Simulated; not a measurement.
# TaPbSe2: structure and electronic properties

The task, for TaPbSe2: find the equilibrium cell, see whether it has a gap, which orbitals make up the states near it and how charge is shared and compare with the cell as listed.

Method: DFT PBE, scalar-relativistic, plane waves, PAW.

**Measured values to compare with.**

“Surface phonons and possible structural phase transition in a topological semimetal PbTaSe2”, 2024, arxiv:2406.15799 quotes, for a bulk crystal of TaPbSe2: lattice constant a 3.45 Å.

“Doping effects on charge density instability in non-centrosymmetric PbxTaSe2”, 2015, arxiv:1505.00748 quotes, for a bulk crystal of TaPbSe2 at 300 K: lattice constant c 9.35 Å.

How close the calculation comes is told below.

## (1) The system as given

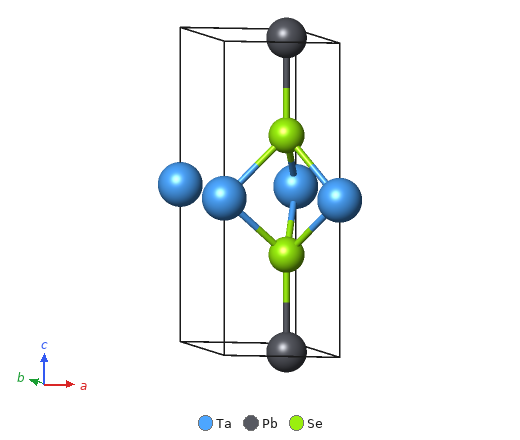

The starting structure, seen slightly off an axis (tantalum blue, lead dark grey, selenium green). Atoms on the faces are drawn again on the opposite ones.

As a file:

```xyz
4
Lattice="3.4400 0.0000 0.0000 -1.7200 2.9791 0.0000 0.0000 0.0000 9.3500" Properties=species:S:1:pos:R:3 pbc="T T T"
Ta    0.0000    0.0000    4.6750
Pb    1.7200    0.9930    0.0000
Se    1.7200    0.9930    2.8985
Se    1.7200    0.9930    6.4515
```

Source of the structure: the Crystallography Open Database.

## (2) Probe: one point at the start

Input file input.yaml:

```yaml
crystal:
  lattice:
    - [3.4400011306, 0.0, 0.0]
    - [-1.7200005653, 2.9791283681, 0.0]
    - [0.0, 0.0, 9.35]
  atoms:
    - { symbol: Ta, position: [0.0, 0.0, 0.5] }
    - { symbol: Pb, position: [0.6666666667, 0.3333333333, 0.0] }
    - { symbol: Se, position: [0.6666666667, 0.3333333333, 0.31] }
    - { symbol: Se, position: [0.6666666667, 0.3333333333, 0.69] }
basis:
  ecutwfc: 420
kpoints:
  mp_grid: { grid: [6, 6, 2] }
hamiltonian:
  xc: pbe
scf:
  occupations: { method: gaussian, width: 0.1 }
output:
  forces: true
  stress: true
  eigenvalues: true
```

Started as:

```
> dft run input.yaml --threads 1 --pin off --max-ram 2560MiB --backend cpu --events-out ev --progress --plain --runs-dir out
```

The program printed, shortened:

```text
[...]
SCF converged after 9 iterations
Free energy (F): -32779.285548 eV
[...]
E sigma→0 (E₀):  -32779.277048 eV
Entropy (-TS):   -0.017000 eV (-4.250 meV/atom)
Fermi energy:    11.369247 eV
[...]
--- Forces (eV/Å), atoms counted from 1 ---
  atom   1  Ta     0.00000000    -0.00000000     0.00000000
  atom   2  Pb     0.00000000     0.00000000     0.00000000
  atom   3  Se     0.00000000    -0.00000000     1.73239863
  atom   4  Se     0.00000000    -0.00000000    -1.73239863
[...]
--- Stress (GPa, compression-positive) ---
       -0.663249       0.000000      -0.000000
        0.000000      -0.663249      -0.000000
       -0.000000      -0.000000      -0.995626
  P = ⅓ Tr σ = -0.7740 GPa (-7.740 kbar)
--- Band table (eV; the first three rows and the last of 14) ---
[...]
```

It took 7.5 s on 1 thread of Intel Xeon Platinum 8175M at 2.50GHz (Skylake/Cascade Lake), shared host; peak memory 0.49 GiB.

Read-out: pressure -0.8 GPa, largest force 1.73 eV/Å, gap on this mesh none (metal). Stress or forces are large, so a loose relaxation on a coarse mesh comes first.

## (3) Rough relaxation on the coarse mesh

input.yaml, as its differences from that of step 2:

```diff
@@ -22 +22,6 @@
   eigenvalues: true
+relax:
+  adjacent_minimum: "off"
+  f_tol: 0.05
+  max_steps: 80
+  cell: { stress_tol: 0.5 }
```

Started as:

```
> dft run input.yaml --threads 1 --pin off --max-ram 2560MiB --backend cpu --events-out ev --progress --plain --runs-dir out
```

The program printed:

```text
Warning: RAYON_NUM_THREADS=1 ignored (pool sized by the plan → 1); use --threads N
Engine: dft, x86_64-unknown-linux-gnu
Pseudopotentials: kind: paw
Pseudopotential: Ta, paw, valence charge 13, recommended cutoff 420 eV (normal), Ta.paw
Pseudopotential: Pb, paw, valence charge 14, recommended cutoff 420 eV (normal), Pb.paw
Pseudopotential: Se, paw, valence charge 16, recommended cutoff 420 eV (normal), Se.paw
Functional definition: PBE
  parameter kappa = 0.804
  parameter beta = 0.06672455060314922
  exchange = pbe_x(kappa = kappa, mu = beta*pi^2/3)
  correlation = pbe_c(beta = beta)
Crystal: 4 atoms, lattice volume = 95.821 Å³
Basis set: ecut = 420 eV, 1879 PW (Γ), exchange–correlation on 48×48×128 points (8 copies of the dense FFT grid, shifted against one another)
Bands: 36, of which v1, the nominal top of the filled ones, is band 30 counted from 1 (29 counted from 0)
Symmetry: 12 space group operations
Space group: P-6m2 (ITA 187), of the structure as read, at distance tolerance 4.6e-5 Å
k-points: 14 of 72 (time reversal used)
Non-local potential: Ta, projectors of the file, l = 0: 3, l = 1: 2, l = 2: 2, l = 3: 1
Non-local potential: Pb, projectors of the file, l = 0: 2, l = 1: 2, l = 2: 2, l = 3: 2
Non-local potential: Se, projectors of the file, l = 0: 2, l = 1: 2, l = 2: 3, l = 3: 1
PAW form: soft (Blöchl's): semilocal exchange-correlation on the pseudo side does not see the compensation charge
PAW one-centre angular grid: Ta, 590 points (default); XC on 64 Gauss nodes
PAW one-centre angular grid: Pb, 590 points (default); XC on 64 Gauss nodes
PAW one-centre angular grid: Se, 590 points (default); XC on 64 Gauss nodes
Initial density: superposition of atomic densities (neutral atoms: chi_scale 0, normalization atom), corrected by the library's trained network
Initial wavefunctions: pseudopotential atomic-orbital guess
Functional: x = pbe(κ = 0.804, μ = 0.2195149727645171), c = pbe(β = 0.06672455060314922)
SCF iter   1: F=—  HF=-32779.291142 eV  |F-HF|=—  |Δ(HF+E_count)|=         —  Δρ=4.20e-3  dr2=9.74e-2  ethr=1.77e-3  ⟨swp⟩=6.6  Hψ=2064  notcnv=0
preconditioner: auto → Kerker (q_TF=auto, 2.516 Å⁻¹)  [metal: Δε(μ)=0.036 eV  Ē_g=12.179 eV  σ=0.100 eV  W_gap=0.20  n_scr=36 (ndim 8)  ℏωp=21.1 eV  f_vac=0.007  D(μ)=2.78/eV (n_scr^D=24)]
SCF iter   2: F=—  HF=-32779.288314 eV  |F-HF|=—  |Δ(HF+E_count)|=   2.83e-3  Δρ=2.44e-3  dr2=3.62e-2  ethr=1.65e-4  ⟨swp⟩=1.0  Hψ=616  notcnv=0
SCF iter   3: F=—  HF=-32779.286313 eV  |F-HF|=—  |Δ(HF+E_count)|=   2.00e-3  Δρ=6.92e-4  dr2=6.22e-3  ethr=6.14e-5  ⟨swp⟩=1.3  Hψ=490  notcnv=0
SCF iter   4: F=—  HF=-32779.285608 eV  |F-HF|=—  |Δ(HF+E_count)|=   7.05e-4  Δρ=3.92e-4  dr2=3.20e-4  ethr=1.05e-5  ⟨swp⟩=2.1  Hψ=731  notcnv=0
SCF iter   5: F=—  HF=-32779.285558 eV  |F-HF|=—  |Δ(HF+E_count)|=   4.99e-5  Δρ=1.82e-4  dr2=9.09e-5  ethr=5.42e-7  ⟨swp⟩=2.0  Hψ=885  notcnv=0
SCF iter   6: F=—  HF=-32779.285547 eV  |F-HF|=—  |Δ(HF+E_count)|=   1.09e-5  Δρ=5.13e-5  dr2=6.50e-6  ethr=1.54e-7  ⟨swp⟩=1.7  Hψ=520  notcnv=0  defer=2
SCF iter   7: F=—  HF=-32779.285548 eV  |F-HF|=—  |Δ(HF+E_count)|=   1.21e-6  Δρ=1.41e-5  dr2=1.18e-6  ethr=1.10e-8  ⟨swp⟩=2.1  Hψ=607  notcnv=0  defer=2
SCF iter   8: F=—  HF=-32779.285548 eV  |F-HF|=—  |Δ(HF+E_count)|=   9.01e-9  Δρ=4.87e-6  dr2=1.44e-7  ethr=2.00e-9  ⟨swp⟩=1.8  Hψ=519  notcnv=0  defer=2
SCF iter   9: F=-32779.285548 eV  HF=-32779.285548 eV  |F-HF|=8.40e-9  |Δ(HF+E_count)|=  6.18e-10  Δρ=1.62e-6  dr2=1.24e-8  ethr=1.69e-10  ⟨swp⟩=8.9  Hψ=1887  notcnv=0
SCF 1 converged in 9 iterations: F = -32779.285548 eV  dr2 = 1.24e-8
relax step   1: F+E_penalty+E_count = -32779.28554798 eV  Δ(F+E_penalty+E_count) = +0.000e0 eV  max|allowed force component| = 1.732e0 eV/Å  Δτ_max = 0.0000 Å  P = -0.774 GPa  Ω = 95.821 Å³  (9 SCF iters, dr2 threshold 1.00e-7 eV, accepted)
Crystal: 4 atoms, lattice volume = 97.243 Å³
Basis set: ecut = 420 eV, 1897 PW (Γ), exchange–correlation on 48×48×128 points (8 copies of the dense FFT grid, shifted against one another)
Initial density: handed on by an earlier stage of this run
Initial wavefunctions: those handed on with the density
iter 1 solved again at ethr=3.96e-4 eV; its pass at ethr=3.10e-3 eV (dr2=2.33e-1 eV) is discarded
SCF iter   1: F=—  HF=-32779.483068 eV  |F-HF|=—  |Δ(HF+E_count)|=         —  Δρ=1.19e-2  dr2=2.24e-1  ethr=3.96e-4  ⟨swp⟩=1.0  Hψ=2396  notcnv=0
preconditioner: auto → LDOS  [insulator: Δε(μ)=0.353 eV  Ē_g=12.387 eV  σ=0.100 eV  W_gap=0.75  n_scr=36 (ndim 8)  ℏωp=21.0 eV  f_vac=0.042  D(μ)=1.52/eV (n_scr^D=4)  ε∞_Penn≈3.9  β→1.0]
SCF iter   2: F=—  HF=-32779.489558 eV  |F-HF|=—  |Δ(HF+E_count)|=   6.49e-3  Δρ=7.78e-3  dr2=3.85e-1  ethr=3.79e-4  ⟨swp⟩=3.1  Hψ=1091  notcnv=0  defer=1
SCF iter   3: F=—  HF=-32779.429014 eV  |F-HF|=—  |Δ(HF+E_count)|=   6.05e-2  Δρ=2.00e-3  dr2=1.84e-2  ethr=3.79e-4  ⟨swp⟩=2.3  Hψ=777  notcnv=0  defer=14
SCF iter   4: F=—  HF=-32779.427126 eV  |F-HF|=—  |Δ(HF+E_count)|=   1.89e-3  Δρ=5.59e-4  dr2=5.53e-4  ethr=3.12e-5  ⟨swp⟩=1.7  Hψ=560  notcnv=0  defer=14
SCF iter   5: F=—  HF=-32779.427180 eV  |F-HF|=—  |Δ(HF+E_count)|=   5.33e-5  Δρ=1.71e-4  dr2=6.58e-5  ethr=9.38e-7  ⟨swp⟩=2.2  Hψ=657  notcnv=0  defer=14
SCF iter   6: F=—  HF=-32779.427162 eV  |F-HF|=—  |Δ(HF+E_count)|=   1.80e-5  Δρ=5.96e-5  dr2=3.84e-6  ethr=1.12e-7  ⟨swp⟩=2.0  Hψ=886  notcnv=0  defer=14
SCF iter   7: F=—  HF=-32779.427162 eV  |F-HF|=—  |Δ(HF+E_count)|=   2.93e-7  Δρ=2.03e-5  dr2=4.70e-7  ethr=6.51e-9  ⟨swp⟩=2.0  Hψ=882  notcnv=0  defer=14
SCF iter   8: F=-32779.427162 eV  HF=-32779.427162 eV  |F-HF|=5.25e-8  |Δ(HF+E_count)|=   4.35e-8  Δρ=5.52e-6  dr2=8.09e-8  ethr=6.78e-10  ⟨swp⟩=9.4  Hψ=2229  notcnv=0
SCF 2 converged in 8 iterations: F = -32779.427162 eV  dr2 = 8.09e-8
relax step   2: F+E_penalty+E_count = -32779.42716191 eV  Δ(F+E_penalty+E_count) = -1.416e-1 eV  max|allowed force component| = 1.215e0 eV/Å  Δτ_max = 0.1949 Å  P = +4.733 GPa  Ω = 97.243 Å³  energy of the carried Pulay correction = -2.094e-4 eV  (8 SCF iters, dr2 threshold 4.00e-7 eV, accepted)
Crystal: 4 atoms, lattice volume = 99.898 Å³
Basis set: ecut = 420 eV, 1921 PW (Γ), exchange–correlation on 48×48×128 points (8 copies of the dense FFT grid, shifted against one another)
iter 1 solved again at ethr=1.22e-4 eV; its pass at ethr=3.10e-3 eV (dr2=7.20e-2 eV) is discarded
SCF iter   1: F=—  HF=-32779.548888 eV  |F-HF|=—  |Δ(HF+E_count)|=         —  Δρ=5.50e-3  dr2=7.15e-2  ethr=1.22e-4  ⟨swp⟩=1.0  Hψ=2646  notcnv=0
preconditioner: auto → LDOS  [insulator: Δε(μ)=0.226 eV  Ē_g=12.194 eV  σ=0.100 eV  W_gap=0.74  n_scr=36 (ndim 8)  ℏωp=20.7 eV  f_vac=0.035  D(μ)=1.57/eV (n_scr^D=4)  ε∞_Penn≈3.9  β→1.0]
SCF iter   2: F=—  HF=-32779.540950 eV  |F-HF|=—  |Δ(HF+E_count)|=   7.94e-3  Δρ=3.61e-3  dr2=3.83e-2  ethr=1.21e-4  ⟨swp⟩=2.1  Hψ=710  notcnv=0
SCF iter   3: F=—  HF=-32779.536169 eV  |F-HF|=—  |Δ(HF+E_count)|=   4.78e-3  Δρ=5.67e-4  dr2=1.04e-3  ethr=6.50e-5  ⟨swp⟩=2.0  Hψ=574  notcnv=0
SCF iter   4: F=—  HF=-32779.536085 eV  |F-HF|=—  |Δ(HF+E_count)|=   8.35e-5  Δρ=1.89e-4  dr2=4.21e-5  ethr=1.77e-6  ⟨swp⟩=2.1  Hψ=648  notcnv=0  defer=1
SCF iter   5: F=—  HF=-32779.536075 eV  |F-HF|=—  |Δ(HF+E_count)|=   9.89e-6  Δρ=5.04e-5  dr2=1.90e-6  ethr=7.14e-8  ⟨swp⟩=2.2  Hψ=754  notcnv=0  defer=1
SCF iter   6: F=-32779.536076 eV  HF=-32779.536076 eV  |F-HF|=4.79e-8  |Δ(HF+E_count)|=   9.54e-7  Δρ=1.27e-5  dr2=1.15e-7  ethr=6.78e-10  ⟨swp⟩=7.8  Hψ=2264  notcnv=0
SCF 3 converged in 6 iterations: F = -32779.536076 eV  dr2 = 1.15e-7
relax step   3: F+E_penalty+E_count = -32779.53607633 eV  Δ(F+E_penalty+E_count) = -1.089e-1 eV  max|allowed force component| = 1.672e-1 eV/Å  Δτ_max = 0.0554 Å  P = -0.247 GPa  Ω = 99.898 Å³  energy of the carried Pulay correction = -5.922e-4 eV  (6 SCF iters, dr2 threshold 4.00e-7 eV, accepted)
Crystal: 4 atoms, lattice volume = 99.999 Å³
iter 1 solved again at ethr=9.94e-7 eV; its pass at ethr=3.10e-3 eV (dr2=5.86e-4 eV) is discarded
SCF iter   1: F=—  HF=-32779.538552 eV  |F-HF|=—  |Δ(HF+E_count)|=         —  Δρ=7.24e-4  dr2=5.42e-4  ethr=9.94e-7  ⟨swp⟩=2.6  Hψ=2409  notcnv=0
preconditioner: auto → LDOS  [insulator: Δε(μ)=0.223 eV  Ē_g=12.152 eV  σ=0.100 eV  W_gap=0.75  n_scr=36 (ndim 8)  ℏωp=20.7 eV  f_vac=0.036  D(μ)=1.63/eV (n_scr^D=4)  ε∞_Penn≈3.9  β→1.0]
SCF iter   2: F=—  HF=-32779.538482 eV  |F-HF|=—  |Δ(HF+E_count)|=   6.99e-5  Δρ=3.83e-4  dr2=3.30e-4  ethr=9.19e-7  ⟨swp⟩=2.0  Hψ=901  notcnv=0
SCF iter   3: F=—  HF=-32779.538387 eV  |F-HF|=—  |Δ(HF+E_count)|=   9.43e-5  Δρ=6.11e-5  dr2=1.90e-5  ethr=5.59e-7  ⟨swp⟩=2.0  Hψ=644  notcnv=0
SCF iter   4: F=-32779.538386 eV  HF=-32779.538386 eV  |F-HF|=1.22e-8  |Δ(HF+E_count)|=   1.74e-6  Δρ=1.87e-5  dr2=3.61e-7  ethr=6.78e-10  ⟨swp⟩=4.6  Hψ=2335  notcnv=0
SCF 4 converged in 4 iterations: F = -32779.538386 eV  dr2 = 3.61e-7
relax step   4: F+E_penalty+E_count = -32779.53838560 eV  Δ(F+E_penalty+E_count) = -2.309e-3 eV  max|allowed force component| = 2.702e-2 eV/Å  Δτ_max = 0.0110 Å  P = +0.037 GPa  Ω = 99.999 Å³  energy of the carried Pulay correction = -6.065e-4 eV  (4 SCF iters, dr2 threshold 4.00e-7 eV, accepted)
Initial wavefunctions: pseudopotential atomic-orbital guess (no wavefunctions were taken with the density)
iter 1 solved again at ethr=1.10e-7 eV; its pass at ethr=3.10e-3 eV (dr2=6.48e-5 eV) is discarded
SCF iter   1: F=—  HF=-32779.534342 eV  |F-HF|=—  |Δ(HF+E_count)|=         —  Δρ=5.85e-4  dr2=9.62e-6  ethr=1.10e-7  ⟨swp⟩=3.4  Hψ=3230  notcnv=0
preconditioner: auto → LDOS  [insulator: Δε(μ)=0.224 eV  Ē_g=12.152 eV  σ=0.100 eV  W_gap=0.75  n_scr=36 (ndim 8)  ℏωp=20.7 eV  f_vac=0.035  D(μ)=1.64/eV (n_scr^D=4)  ε∞_Penn≈3.9  β→1.0]
SCF iter   2: F=—  HF=-32779.539062 eV  |F-HF|=—  |Δ(HF+E_count)|=   4.72e-3  Δρ=2.97e-5  dr2=5.58e-6  ethr=1.63e-8  ⟨swp⟩=2.1  Hψ=647  notcnv=0
SCF iter   3: F=—  HF=-32779.539061 eV  |F-HF|=—  |Δ(HF+E_count)|=   8.49e-7  Δρ=1.85e-5  dr2=7.22e-7  ethr=9.46e-9  ⟨swp⟩=2.0  Hψ=604  notcnv=0
SCF iter   4: F=—  HF=-32779.539062 eV  |F-HF|=—  |Δ(HF+E_count)|=   1.60e-6  Δρ=3.69e-6  dr2=1.40e-8  ethr=1.22e-9  ⟨swp⟩=2.0  Hψ=626  notcnv=0
SCF iter   5: F=-32779.539062 eV  HF=-32779.539062 eV  |F-HF|=3.27e-9  |Δ(HF+E_count)|=   3.81e-8  Δρ=9.98e-7  dr2=8.25e-10  ethr=6.78e-12  ⟨swp⟩=6.1  Hψ=2073  notcnv=0
SCF 5 converged in 5 iterations: F = -32779.539062 eV  dr2 = 8.25e-10
relax step   5: F+E_penalty+E_count = -32779.53906232 eV  Δ(F+E_penalty+E_count) = -6.767e-4 eV  max|allowed force component| = 2.706e-2 eV/Å  Δτ_max = 0.0000 Å  P = +0.042 GPa  Ω = 99.999 Å³  stress off target by 9.45e-2 GPa  SCF on the basis re-selected at this cell (its energy is not comparable with the rows above)  (5 SCF iters)
basis re-selected at this cell: Δ(F+E_penalty+E_count) = -6.767e-4 eV, ΔP = +0.005 GPa vs the last step (what re-selecting the basis moved, of the pressure what is left beyond the Pulay correction that the steps carried, after the strain that the cell walked since its last selection, with what the two solves' SCF thresholds leave and, on support functions, any second-order correction that the steps lacked; it is no measure of the basis error at this ecutwfc). This SCF's stress stands 9.45e-2 GPa from its target on what of the cell is left free (relax.cell.stress_tol is 5.00e-1 GPa) and its largest allowed force component is 2.71e-2 eV/Å (relax.f_tol is 5.00e-2 eV/Å): within both
SCF converged after 5 iterations
Free energy (F): -32779.539062 eV
Harris-Foulkes:  -32779.539062 eV  (|F-HF|=3.27e-9)
Internal energy: -32779.530841 eV  (E = F + TS)
E sigma→0 (E₀):  -32779.534952 eV
Entropy (-TS):   -0.008221 eV (-2.055 meV/atom)
Fermi energy:    10.722336 eV
--- Per-component energies (eV) ---
  E_band       = -943.586887
  E_kinetic    = 892.165864
  E_local      = -7789.525865  (includes V_loc(G=0)·N_el)
  E_nonlocal   = -827.756469
  E_hartree    = 3662.207691
  E_xc         = -648.306494
  E_vxc        = -533.800424  (∫ρ·V_xc dr)
  E_paw        = -22624.341027  (= ΣΔE_a)
  E_vpaw       = -9.085070  (= ΣTr[D̂ρ^β])
  E_aug_tail   = -0.000839  (compensation charges beyond the density's cutoff)
  E_ewald      = -5443.973702
  E_smearing   = -0.008221  (= −TS)
  E_closure    = -0.000000  (closes the sum)
  Σ components = -32779.539062   (vs F -32779.539062, Δ=0.00e0)
--- Forces (eV/Å), atoms counted from 1 ---
  atom   1  Ta    -0.00000000     0.00000000     0.00000000
  atom   2  Pb     0.00000000    -0.00000000    -0.00000000
  atom   3  Se     0.00000000     0.00000000     0.02705871
  atom   4  Se     0.00000000     0.00000000    -0.02705871
  max |Σ_I F_I| component: 1.62e-16 eV/Å
--- Stress (GPa, compression-positive) ---
        0.015544      -0.000000       0.000000
       -0.000000       0.015544      -0.000000
        0.000000      -0.000000       0.094460
  P = ⅓ Tr σ = 0.0418 GPa (0.418 kbar)
--- Band table (eV; the first three rows and the last of 14) ---
  k-point 0: bands = ["-57.4165", "-36.8909", "-36.8901", "-36.8901", "-36.8891", "-36.8891", "-36.8887", "-36.8725", "-36.8725", "-36.8724", "-36.8724", "-23.9369", "-23.8482", "-23.8482", "-6.2295", "-6.0830", "-6.0830", "-5.9991", "-5.9991", "-3.7408", "-2.6192", "0.7140", "5.1363", "7.1296", "8.4725", "8.4725", "9.4681", "9.4681", "11.3289", "12.7003", "13.5835", "13.5835", "13.6208", "13.6208", "14.7875", "17.5191"]
  k-point 1: bands = ["-57.4165", "-36.8909", "-36.8901", "-36.8901", "-36.8891", "-36.8891", "-36.8887", "-36.8725", "-36.8725", "-36.8724", "-36.8724", "-23.9369", "-23.8482", "-23.8482", "-6.2276", "-6.0830", "-6.0830", "-5.9991", "-5.9991", "-3.7346", "-2.6592", "0.8829", "4.4147", "8.4757", "8.4757", "8.9434", "9.4615", "9.4615", "9.6567", "12.5907", "13.5569", "13.5569", "13.6639", "13.6639", "15.3364", "17.3906"]
  k-point 2: bands = ["-57.4147", "-36.8908", "-36.8902", "-36.8900", "-36.8894", "-36.8891", "-36.8884", "-36.8725", "-36.8724", "-36.8720", "-36.8719", "-23.9268", "-23.8966", "-23.8593", "-6.1966", "-6.0874", "-6.0326", "-6.0205", "-6.0068", "-3.4234", "-2.4740", "1.1533", "5.5533", "7.1072", "7.3716", "8.7197", "8.7477", "8.9402", "10.8973", "12.3900", "13.1405", "13.3750", "14.0551", "14.1945", "14.6281", "16.3386"]
  k-point 13: bands = ["-57.4083", "-36.8908", "-36.8903", "-36.8899", "-36.8896", "-36.8895", "-36.8875", "-36.8714", "-36.8712", "-36.8712", "-36.8711", "-23.9942", "-23.9671", "-23.8911", "-6.0900", "-6.0899", "-6.0561", "-5.9709", "-5.9709", "-2.0482", "-1.8430", "3.9580", "5.7848", "5.7931", "6.4417", "6.5991", "7.4127", "8.8336", "9.8022", "10.0319", "11.1835", "12.6429", "13.0763", "14.3259", "15.5387", "15.7689"]
--- Relaxed structure (4 steps of the walk, 4 accepted, 1 SCFs on fresh bases) ---
  F+E_penalty+E_count = -32779.53906232 eV   max|allowed force component| = 2.706e-2 eV/Å   (the final SCF, on the basis selected at the relaxed cell)
  cell:  # Å, volume = 99.9987 Å³
    - [3.4789974666708066, 4.329463021182238e-18, 1.4478134267595704e-34]
    - [-1.7394987333354033, 3.0129001858386246, 5.299364941342035e-35]
    - [6.558648784488033e-34, 3.9351892706928195e-34, 9.540159450135947]
  atoms:
    - { symbol: Ta, position: [-3.4694469519536136e-17, -4.229019418679621e-34, 0.5] }
    - { symbol: Pb, position: [0.6666666666666666, 0.33333333333333326, 5.565957676930932e-19] }
    - { symbol: Se, position: [0.6666666666666666, 0.33333333333333326, 0.32610134126321644] }
    - { symbol: Se, position: [0.6666666666666666, 0.33333333333333326, 0.6738986587367837] }
```

Wall time 33 s (1 thread of Intel Xeon Platinum 8175M at 2.50GHz (Skylake/Cascade Lake), shared host); peak memory 0.52 GiB.

Relaxation path:

| step | E - E(step 1) (eV/cell) | largest force component (eV/Å) | pressure (GPa) | volume (Å³) |
| --- | --- | --- | --- | --- |
| 1 | 0.0000 | 1.7324 | -0.77 | 95.82 |
| 2 | -0.1416 | 1.2155 | 4.73 | 97.24 |
| 3 | -0.2505 | 0.1672 | -0.25 | 99.90 |
| 4 | -0.2528 | 0.0270 | 0.04 | 100.00 |
| 5 | -0.2535 | 0.0271 | 0.04 | 100.00 |

Step 1 is the start. Step 5 repeats the geometry before it on a plane-wave basis chosen anew for that cell, so its energy need not be comparable with the rows above.

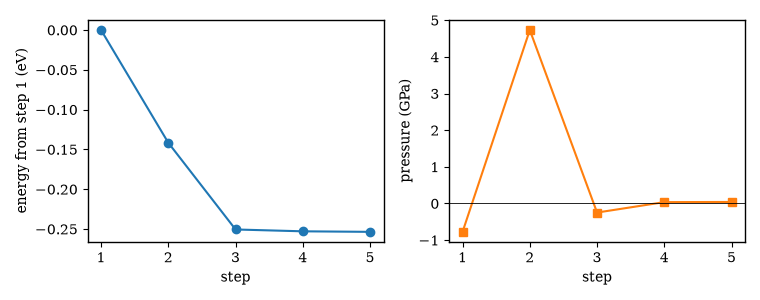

Energy and pressure along the relaxation.

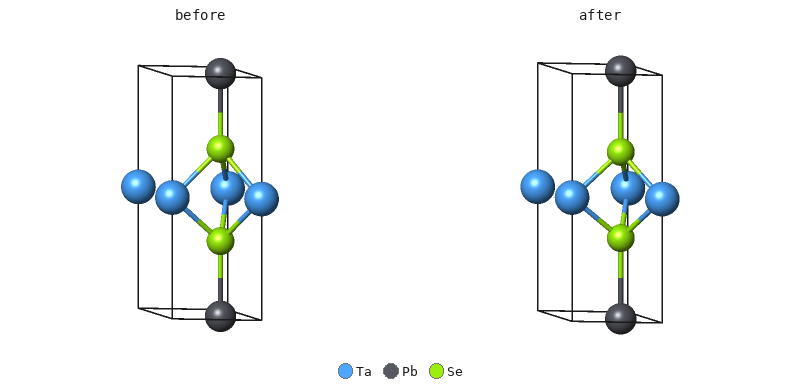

Before and after, at one scale.

|  | before | after | change |
| --- | --- | --- | --- |
| a (Å) | 3.440 | 3.479 | +1.1 % |
| b (Å) | 3.440 | 3.479 | +1.1 % |
| c (Å) | 9.350 | 9.540 | +2.0 % |
| volume (Å³/atom) | 23.96 | 25.00 | +4.4 % |
| shortest distance (Å) | 2.665 | 2.605 | -2.2 % |
| space group (0.01 Å) | P-6m2 | P-6m2 | same |

Forces and stress were held to the start's 12 operations: a distortion of lower symmetry was not tested.

(Continued in part 2 of 4.)
